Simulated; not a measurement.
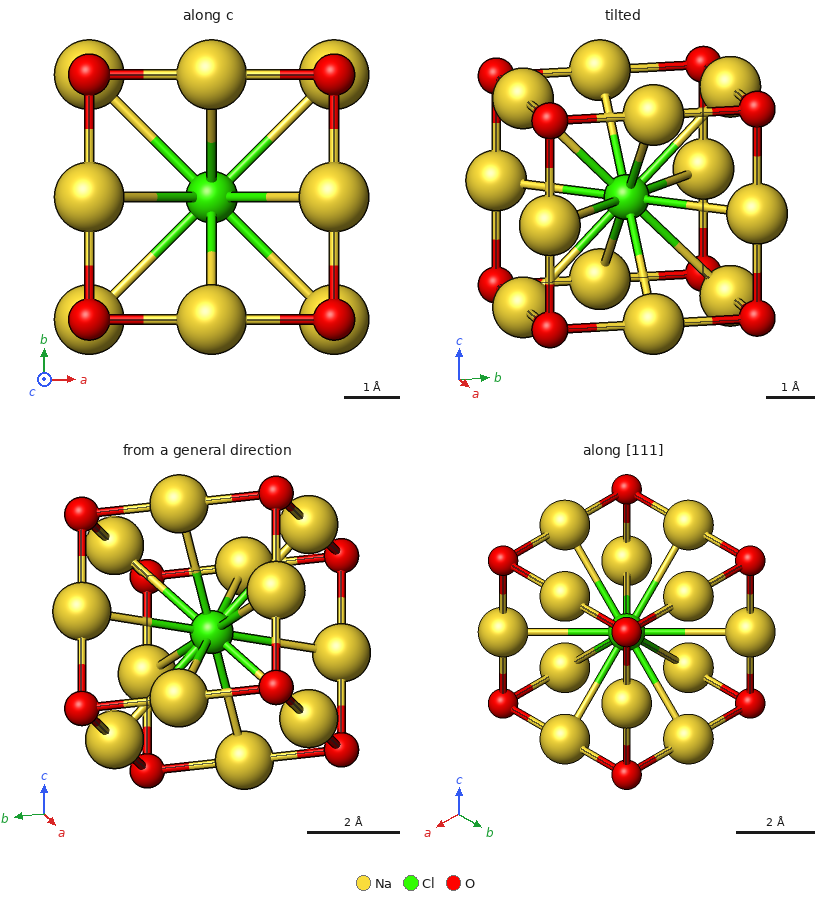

Ball-and-stick drawing of the structure, looking along the c axis, slightly off an axis, from a general direction and along [111]. Thin lines show the conventional unit cell, with boundary atoms drawn in all their periodic places.

The cell is given by a = 4.496 Å, b = 4.496 Å, c = 4.496 Å, α = 90.00°, β = 90.00°, γ = 90.00°.

### Read off the composition.

Na₃ClO. The cell holds 3 Na, 1 Cl, 1 O, counting shared atoms by their share.

### To which structure type does it belong?

Cubic antiperovskite.

### Which atoms are bonded to Cl?

Twelve Na in a cuboctahedral arrangement at about 3.2 Å.

### What kind of network do the bonds form?

The bonds build a three-dimensional framework.

The structure was taken from a structure as deposited in the Crystallography Open Database. Earlier steps of the study may have refined or changed the cell and positions. It went into a calculation with the program.

Time and hardware: a run of the PBE single point behind this (5 atoms in its input) took 3.4 s of wall time on one thread (processor not recorded). Command: `dft run input.yaml --threads 1 --pin off --max-ram 1228MiB --backend cpu --events-out ev --progress --plain --runs-dir out`. The program was a development build.
